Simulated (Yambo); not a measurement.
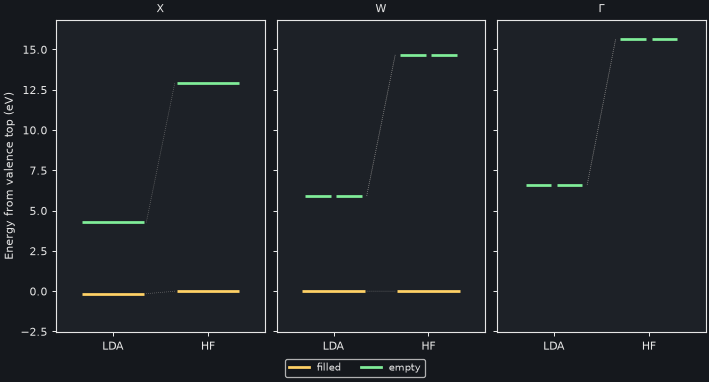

Levels at X, W and Γ in LDA and in HF, each set counted from its own valence top. Only the states that were corrected are drawn, so degenerate partners can be missing.

System: fluorite-type PbF2, space group Fm-3m (No. 225), 3 atoms in the primitive cell; cubic a = 5.927 Å. Starting point: LDA, PseudoDojo 0.4.1 SR LDA standard, no spin polarisation, no spin-orbit coupling, 4×4×4 k mesh, 1143 eV cutoff, fixed occupations (Yambo 5.3.0). Many-body step: HF with cutoff of exchange and Vxc 84 Ry.

**What does HF do to the gap?**

Over the k points that were corrected, the smallest gap goes from 4.27 eV in LDA (W to X) to 12.90 eV in HF (direct at X), a change of +8.63 eV (+202 %).

**Is the correction a rigid shift of the empty levels?**

Counted from the valence top, the lowest empty level moves by +8.63 eV at X, +8.74 eV at W and +9.04 eV at Γ: a spread of 0.41 eV on a mean of 8.80 eV, so one scissor shift describes this level well. Only two empty levels a point were corrected, so a higher one could drop under them. The top filled level also moves against the valence top, by −2.74 eV at Γ.

```
k point  LDA direct gap (eV)  HF direct gap (eV)
      X                 4.43               12.90
      W                 5.92               14.66
      Γ                 8.57               20.34
```

Hartree-Fock has no screening and overstates gaps by far. The k mesh is coarse (spacing up to 0.46 Å⁻¹), so the values aren't converged. The potentials hold a filled d shell without the s and p states of that shell, which can shift GW gaps by tenths of an eV, either way. Spin-orbit coupling is left out, which matters for Pb.

Timing: a run of the Yambo calculation behind this (3 atoms in its input) took 4.8 s (wall time) on one thread of Arm Neoverse V2. The host was shared, so the time is rough. The ground-state run before it isn't counted.
